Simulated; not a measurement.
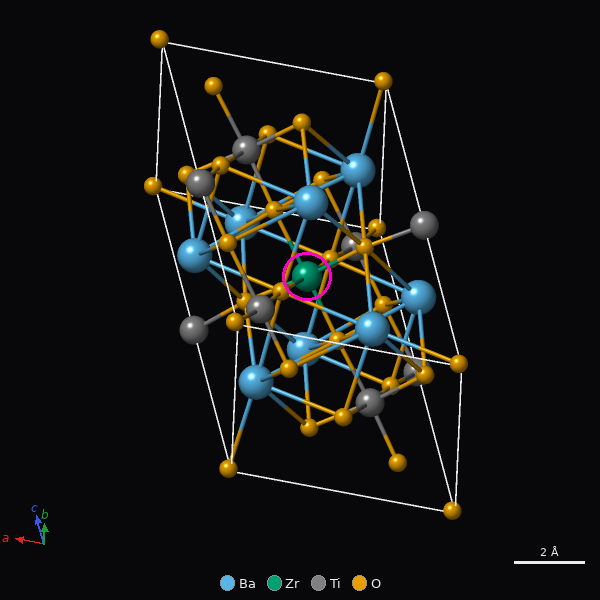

The figure gives a ball-and-stick picture of the atoms, viewed from a general direction. The wireframe shows the supercell. The host is BaTiO₃, in a cell of 30 sites, and the cell is neutral. A ring marks the defect's site.

What kind of defect was put in?

Zirconium on a titanium site (a substitutional impurity). It is bonded to six O in an octahedral arrangement at about 2.0 to 2.1 Å.

The atoms were relaxed in the host's cell with the program, DFT PBEsol, scalar-relativistic, plane waves, PAW.

The PBEsol relaxation behind this (30 atoms in its input) took 33 s (wall time) on 8 threads of Arm Neoverse V2, with a peak memory of 1.2 GiB. The machine was shared with other jobs. The program was a development build.
